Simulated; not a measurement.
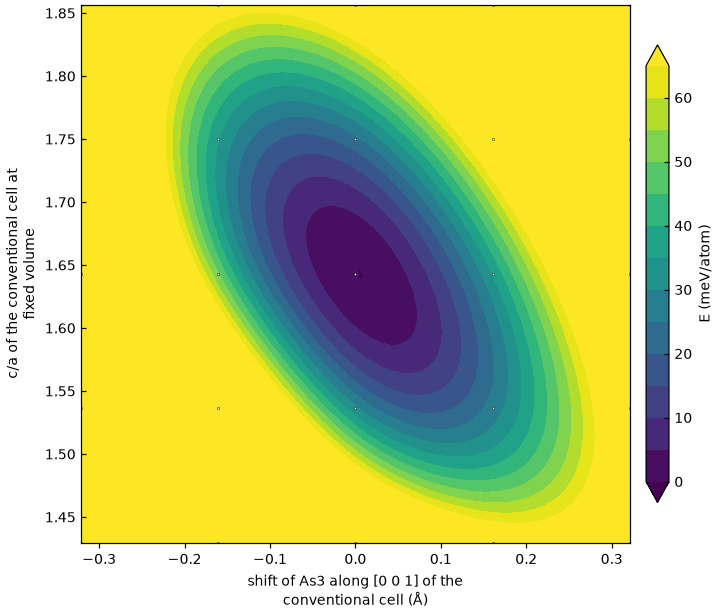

InAs (P6_3mc, No. 186; 4 atoms in the cell). 
- The energy is mapped over a free internal coordinate and the cell.
- First axis: shift of As3 along [0 0 1] of the conventional cell, Cartesian (0 0 1), its symmetry partners moved as symmetry demands (measured in the relaxed cell). Second axis: c/a of the conventional cell at fixed volume.
- Nothing is relaxed (all other coordinates fixed).
- Grid: 5 × 5 points.
- Points are written as (first, second).
- Energies are in meV/atom, from the lowest grid point.
- The lowest point has no gap; 5 points of the grid have one on the k-mesh.
- Theory: DFT PBE, scalar-relativistic, plane waves, PAW. Settings: cutoff 420 eV, k-mesh 12×12×6 in the order of the run's cell vectors, gaussian smearing 0.15 eV, no spin polarisation.

In the figure: filled contours, dots at the grid points, one colour for all values above the top of the scale. Between grid points the surface is interpolated.

Question: Estimate the position of the minimum and the force constants in these coordinates.

Answer: The interpolated minimum is at the first coordinate ≈ 0.00 Å, the second coordinate ≈ 1.643. The curvatures there are about 13 eV/Å² and 19 eV, with a cross term of about 8.9 eV/Å (per cell of 4 atoms). Round the minimum the valley is strongly tilted: raising the first coordinate shifts the best value of the second coordinate downwards (coupling k₁₂/√(k₁₁k₂₂) about 0.6).

PAW datasets: the set soft_1.

The run behind this (4 atoms in its input) took 12 min (wall time) on 2 threads of Arm Neoverse N1. Command: `dft run input.yaml --threads 2 --pin off --max-ram 4096MiB --backend cpu --events-out ev --progress --plain --runs-dir out`. The host was shared, so the time is rough. The program was a development build.
